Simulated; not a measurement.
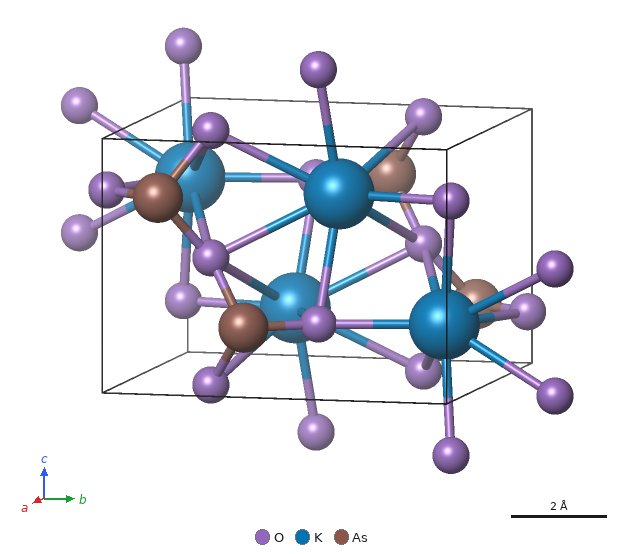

The figure gives a ball-and-stick picture of the atoms, viewed slightly off an axis. The wireframe shows the conventional unit cell. Some atoms of the next cells are drawn as well. Cell: a = 7.16 Å, b = 7.49 Å, c = 5.40 Å, α = 90.00°, β = 90.00°, γ = 90.00°.

The structure is a structure as deposited in the Crystallography Open Database, scaled to 100.3 % of the listed volume; no relaxation was done. It was run through an electronic-structure code as a DFT input.

> State composition, symmetry and coordination.

This is KAsO2. Space group: Pbcm (No. 57). Lattice: primitive orthorhombic. The cell comprises 4 formula units: 4 K, 4 As, 8 O. K bonds to eight O at about 2.7 to 3.2 Å. Each As atom has three O in a trigonal pyramidal arrangement at about 1.7 to 1.8 Å around it. O takes two kinds of site: 4d with four K and one As (about 2.7 to 2.8 Å to K, 1.7 Å to As); 4c with four K and two As (about 3.0 to 3.2 Å to K, 1.8 Å to As). The contacts within bonding distance build KAsO2 layers parallel to (100).

Computed with DFT, PAW plane waves, PBE. Settings: a cutoff energy of 420 eV, Brillouin-zone sampling on a 4×4×5 mesh, Gaussian smearing of 0.037 eV, no spin polarisation.

> What is the electronic character?

An insulator at this level, with a gap of 3.92 eV on the k-mesh.

> Give the Bader charge of each element.

K +0.84 e; As +1.61 e; O -1.25 to -1.21 e.

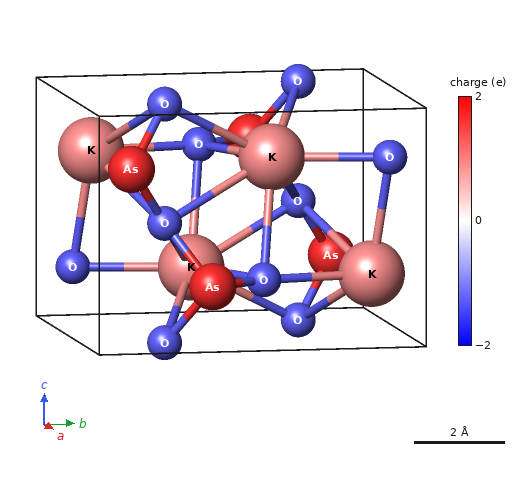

The atoms coloured by those charges. The run's cell of 16 atoms is drawn.

> Are forces and stress small enough to call this relaxed?

No. The largest force is 0.75 eV/Å, on As. The pressure is 3.1 GPa, so the cell would expand.

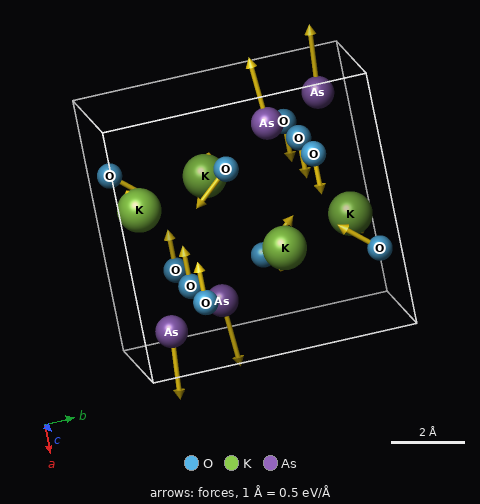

The forces as arrows. The run's cell of 16 atoms is drawn.

The run behind this (16 atoms in its input) needed 3.4 min (wall time) on one thread (processor not recorded). The program was a development build.
